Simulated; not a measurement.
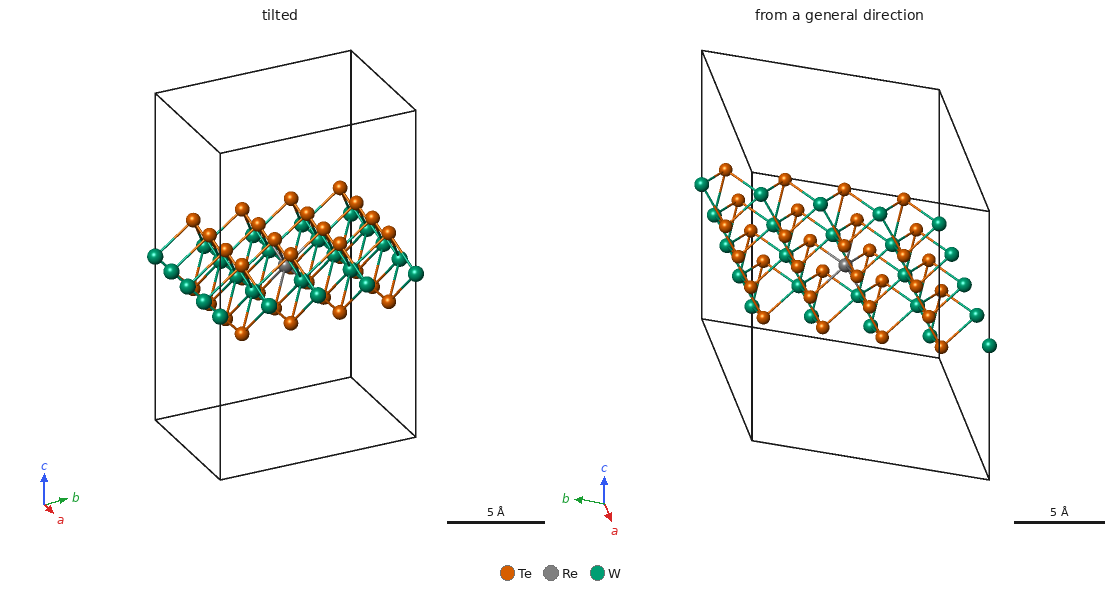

Ball-and-stick model, viewed slightly off an axis and from a general direction. Lines trace the edges of the supercell. The host is Te2W, in a cell of 48 sites, and the cell is neutral.

Q: Identify the point defect.

A: Rhenium on a tungsten site (a substitutional impurity). It is bonded to six Te in a trigonal prismatic arrangement at about 2.7 Å. Some metal-metal contacts may not be counted.

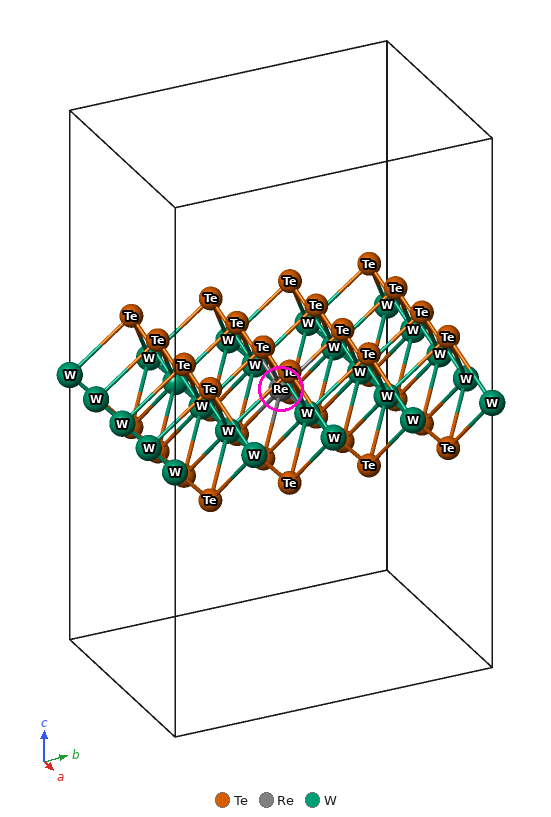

The same cell with a ring at the defect's site.

Origin of the cell: a structure listed in the Materials Project, repeated into a supercell with a point defect put in. Earlier steps of the study, as a rule a relaxation of our own, may have changed the cell and positions, so they can lie some per cent off the listed ones. It was set up as input for a calculation with the program.

Time and hardware: the PBE+D3(BJ) relaxation behind this (48 atoms in its input) was stopped at its time limit after 24 min of wall time on 4 threads of AMD EPYC (Zen 3), with a peak memory of 8.7 GiB. The machine was shared, and the program was a development build.
